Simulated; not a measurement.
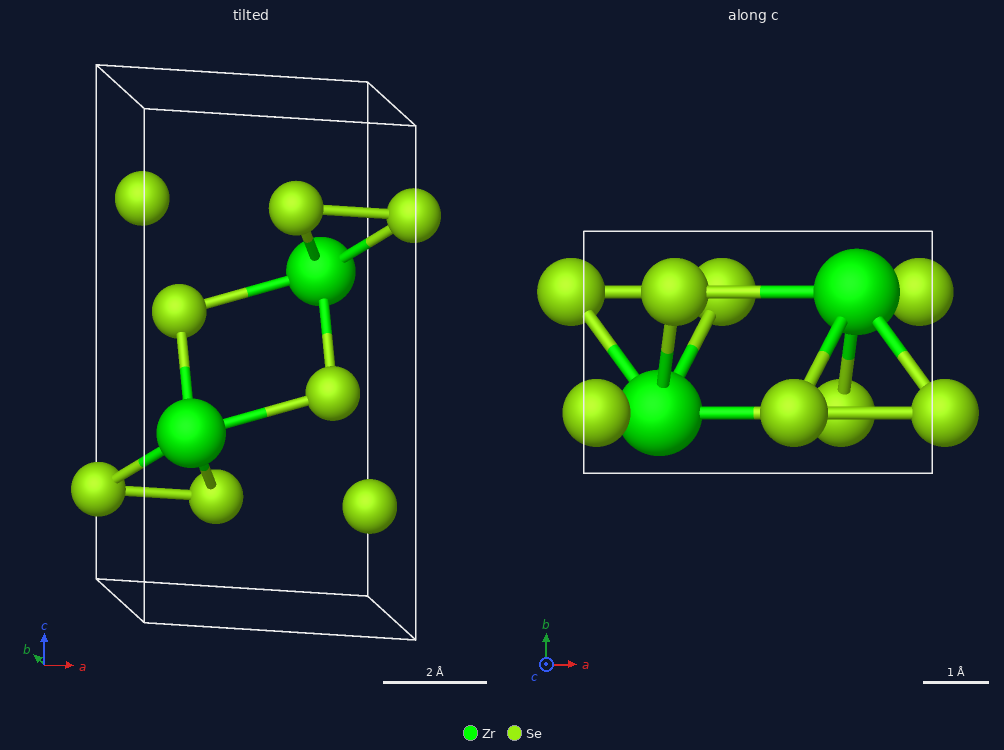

Ball-and-stick representation of a periodic structure, projected slightly off an axis and along the c axis. The frame is the conventional unit cell; atoms at its boundary are shown with their periodic copies. Cell: a = 5.48 Å, b = 3.78 Å, c = 10.27 Å, α = 90.00°, β = 96.99°, γ = 90.00°.

The cell started as a structure as deposited in the Crystallography Open Database. Earlier steps of the study may have refined or changed the cell and positions. A calculation with the program used it as input.

> Give a description of the structure.

The stoichiometry is ZrSe$_{3}$. The atoms follow space group P2_1/m (No. 11); the Bravais lattice is primitive monoclinic. Atoms per cell: 8 (2 Zr, 6 Se). Zr is coordinated by eight Se at about 2.8 to 2.9 Å. Se takes three kinds of site: 2e with two Zr and one Se in a trigonal pyramidal arrangement (about 2.8 Å to Zr, 2.4 Å to Se); 2e with two Zr and one Se in a trigonal pyramidal arrangement (about 2.8 Å to Zr, 2.4 Å to Se); 2e with four Zr at about 2.8 to 2.9 Å. Not all metal-metal contacts are counted. The bonds build ZrSe3 layers parallel to (001).

Run with an electronic-structure code, DFT PBE, scalar-relativistic, plane waves, PAW and these settings: a kinetic-energy cutoff of 420 eV, an 8×10×4 grid in reciprocal space, Gaussian smearing of 0.02 eV, no spin polarisation.

> What is the electronic character?

A semiconductor at this level, with a gap of 0.45 eV, indirect.

> How charged are the atoms, by the Bader scheme?

Zr +1.85 e; Se -0.97 to -0.44 e.

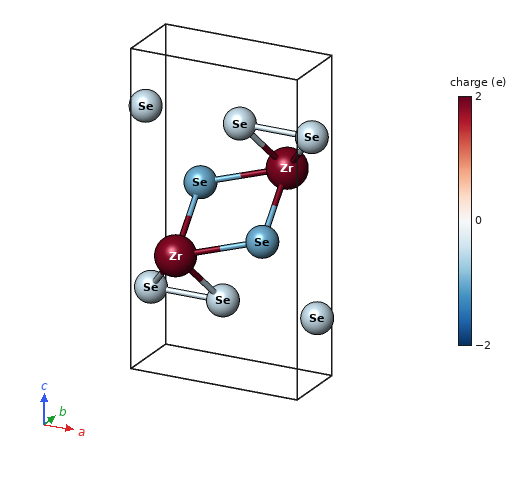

The atoms coloured by those charges. The run's cell of 8 atoms is drawn.

> Is this an equilibrium geometry for the method given?

Yes. The largest force is 0.01 eV/Å. The pressure is 0.0 GPa, close to zero.

Cost: the PBE single point behind this (8 atoms in its input) took 6.8 min on one thread of AMD EPYC 7R43 (Zen 3), with a peak memory of 1.9 GiB. Launch command: `dft run input.yaml --threads 1 --pin off --max-ram 2560MiB --backend cpu --events-out ev --progress --plain --runs-dir out`. The host was shared, so the time is rough. The program was a development build.
